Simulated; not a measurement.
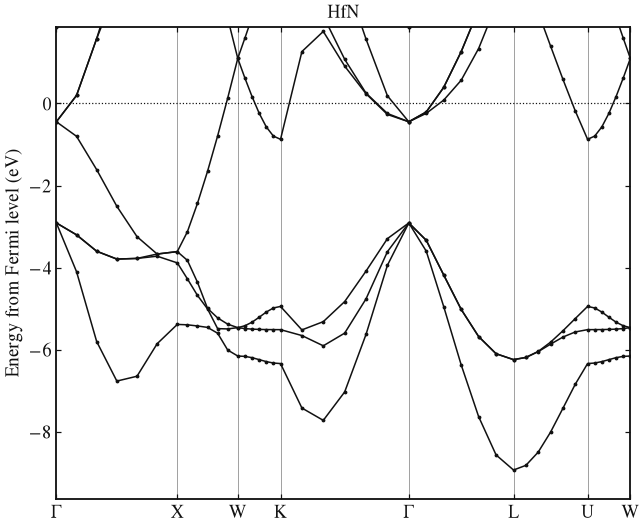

Band structure. Energies are counted from the Fermi level. The path runs straight from each named point to the next. The path has few k points, so lines between them are rough.

> Which Bravais lattice do the labels of the path belong to?

A face-centred cubic lattice: the path Γ–X–W–K–Γ–L–U–W runs through the special points of its Brillouin zone.

Calculation on rocksalt HfN, space group Fm-3m (No. 225), 2 atoms in the primitive cell; cubic a = 4.512 Å.

Computed with an electronic-structure code: LDA, all-electron LAPW, no spin polarisation, no spin-orbit coupling, 10×10×10 k mesh, Fermi-Dirac smearing of 0.05 eV.

> Metal, semiconductor or insulator?

A metal: bands cross the Fermi level along this path.

Spin-orbit coupling is left out, which matters for Hf. The cell is at −8 GPa in this functional. Bands are joined in order of energy, so crossings between the computed points show as kinks or gaps.

The LDA band structure behind this (2 atoms in its input) took 11 s of wall time on one thread of Intel Xeon Platinum 8488C (Sapphire Rapids), with a peak memory of 0.38 GiB. The host was shared, and the program was a development build.
